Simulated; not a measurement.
# ZrO₂: what the fields show

Input

```
crystal:
  lattice:
    - [-2.0066932752, 2.0066932752, 5.3479827087]
    - [2.0066932752, -2.0066932752, 5.3479827087]
    - [2.0066932752, 2.0066932752, -5.3479827087]
  atoms:
    - { symbol: Zr, position: [0.0, 0.0, 0.0] }
    - { symbol: Zr, position: [0.75, 0.25, 0.5] }
    - { symbol: O, position: [0.8056505713, 0.8056505713, 0.0] }
    - { symbol: O, position: [0.1943494287, 0.1943494287, 0.0] }
    - { symbol: O, position: [0.9583734083, 0.4583734083, 0.5] }
    - { symbol: O, position: [0.5416265917, 0.0416265917, 0.5] }
basis:
  ecutwfc: 500
kpoints:
  mp_grid: { grid: [8, 8, 8] }
hamiltonian:
  xc: r2scan
scf:
  occupations: { method: gaussian, width: 0.05 }
output:
  forces: true
  stress: true
  eigenvalues: true
  write_density: true
  write_potential: true
  elf: true
  volumetric_format: npy
```

Command:

```sh
dft run input.yaml --threads 2 --pin off --max-ram 5120MiB --backend cpu --events-out ev --progress --plain --runs-dir out
```

Below, planes, directions and counts refer to the conventional cell (a = 4.01 Å, b = 4.01 Å, c = 10.70 Å, α = 90.00°, β = 90.00°, γ = 90.00°).

Space group I-4m2; a cell that goes back to a database of computed crystals (as listed there, or changed since), not necessarily the ambient phase; not relaxed (largest force 1.5 eV/Å).

Method: DFT r2SCAN, scalar-relativistic, plane waves, PAW.

In a PAW calculation such maps are meaningful between the atoms, not at the nuclei.

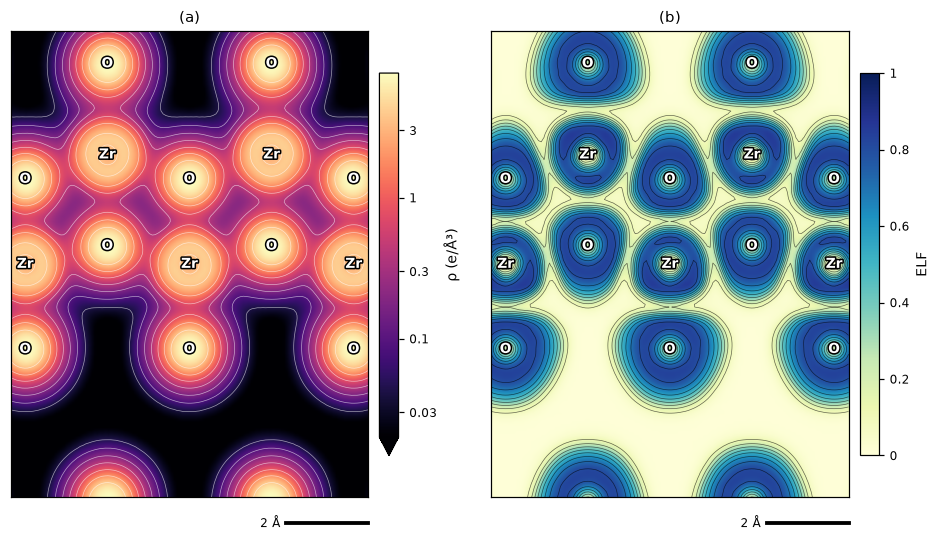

Figure 1. (a) valence charge density (pseudo); (b) electron localisation function on the (100) plane of the conventional cell.

Describe what can be read from this map.

- The section cuts through Zr and O sites.
- Zr–O (2.08 Å): the density is about 0.7 e/Å³ at the midpoint; the ELF peaks at about 0.85 in the valence shell of O, 0.6 Å from its nucleus, and drops to about 0.20 between the two atoms (no localised pair shows between them).
- Zr–O (2.23 Å): the density is about 0.5 e/Å³ at the midpoint; the ELF peaks at about 0.80 in the valence shell of O, 0.6 Å from its nucleus, and drops to about 0.15 between the two atoms; no localised pair shows between them.
- Between the atoms the lowest density in this plane is 0.01 e/Å³.
- The features right at Zr lie inside the PAW spheres, where the map follows smoothed inner orbitals and isn't to be read closely.

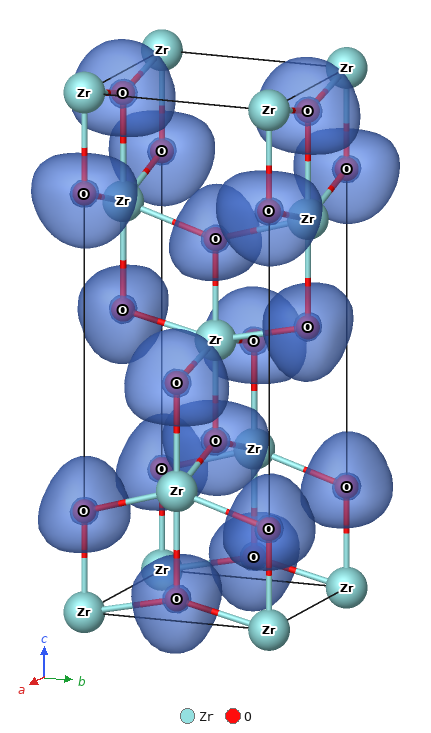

Figure 2. Isosurface of the ELF at 0.6 (blue), seen slightly off an axis. Core shells and regions of very low density are left out. Sticks mark near contacts.

Identify the bonds, lone pairs and shells in this picture.

The ELF exceeds this value in eight regions wrapped around O (the valence shell of each), counted in one cell of 12 atoms. Regions shared between cells count once. Profiles from the grid: Zr–O (2.06 Å): the ELF peaks at about 0.85 in the valence shell of O, 0.6 Å from its nucleus, and drops to about 0.20 between the two atoms (no shared electron pair shows on this line).

Does the calculation give a band gap?

It is gapped, with a Kohn–Sham gap of 4.2 eV at the computed k-points (the band edges may lie off the mesh, which would make the gap smaller).

The r2SCAN single point behind this (6 atoms in its input) needed 25 s on 2 threads of Intel Xeon Platinum 8259CL (Skylake/Cascade Lake), with a peak memory of 0.82 GiB. The host was shared, so the time is rough. The program was a development build.
